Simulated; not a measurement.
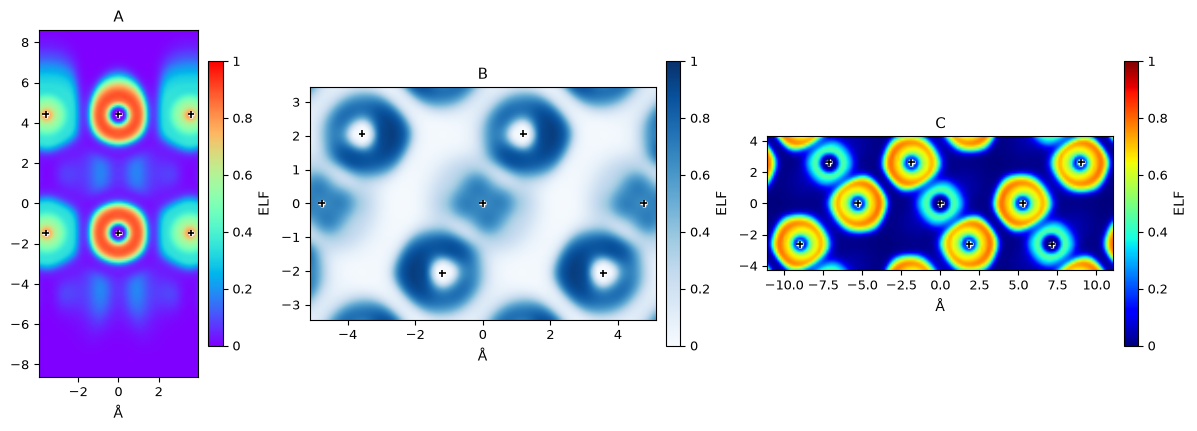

The ELF of 3 systems, each on a plane through atoms (crosses mark nuclei in the plane).

Method: DFT PBEsol, scalar-relativistic, plane waves, PAW.

System 1: PtS₂, the (110) plane of the conventional cell. Space group P-3m1.

```yaml
crystal:
  lattice:
    - [3.57133, 0.00000, 0.00000]
    - [-1.78566, 3.09286, 0.00000]
    - [0.00000, 0.00000, 4.76828]
  atoms:
    - { symbol: Pt, position: [0.00000, 0.00000, 0.00000] }
    - { symbol: S, position: [0.33333, 0.66667, 0.25095] }
    - { symbol: S, position: [0.66667, 0.33333, 0.74905] }
```

System 2: PbI₂, the (110) plane of the conventional cell. Space group R-3m; a generated structure, not necessarily the stable one.

```
Pb I
1.0
     4.54048    0.00000    0.00000
    -2.27024    3.93217    0.00000
     0.00000    0.00000   21.44834
Pb I
3 6
Direct
  0.00000 0.00000 0.00000
  0.66667 0.33333 0.33333
  0.33333 0.66667 0.66667
  0.00000 0.00000 0.24652
  0.66667 0.33333 0.57985
  0.33333 0.66667 0.91318
  0.66667 0.33333 0.08682
  0.33333 0.66667 0.42015
  0.00000 0.00000 0.75348
```

System 3: CsAu (slab), the (11̄0) plane of the calculation cell, a cut from vacuum to vacuum. 

```
CELL_PARAMETERS angstrom
4.16417 0.00000 0.00000
0.00000 5.88903 0.00000
0.00000 0.00000 23.83355
ATOMIC_POSITIONS crystal
Cs 0.50000 0.00000 0.31468
Au 0.00000 0.50000 0.31468
Cs 0.50000 0.50000 0.43823
Au 0.00000 0.00000 0.43823
Cs 0.50000 0.00000 0.56177
Au 0.00000 0.50000 0.56177
Cs 0.50000 0.50000 0.68532
Au 0.00000 0.00000 0.68532
```

**Match each panel to its system.**

Panel A is system 3, CsAu: the plane holds Cs and Au. Cs–Au (3.61 Å): the ELF is about 0.10 at the midpoint (no localised pair shows between them). Panel B is system 1, PtS₂: the plane holds Pt and S. Pt–S (2.38 Å): the ELF peaks at about 0.90 in the valence shell of S, 0.8 Å from its nucleus, and is about 0.45 at the midpoint. Panel C is system 2, PbI₂: the plane holds Pb and I. Pb–I (3.22 Å): the ELF is about 0.35 at the midpoint and 0.25 at its lowest between the atoms.

Wall-clock times: PBEsol cell relaxation (2 runs, 3 atoms), 23 to 46 s each; PBEsol single point (8 atoms), 35 s. They ran on 2 threads of various Arm Neoverse and Intel Xeon processors. Launch command: `dft run input.yaml --threads 2 --pin off --max-ram 4096MiB --backend cpu --events-out ev --progress --plain --runs-dir out`. This isn't a like-for-like benchmark. The hosts were shared, and the program was a development build.
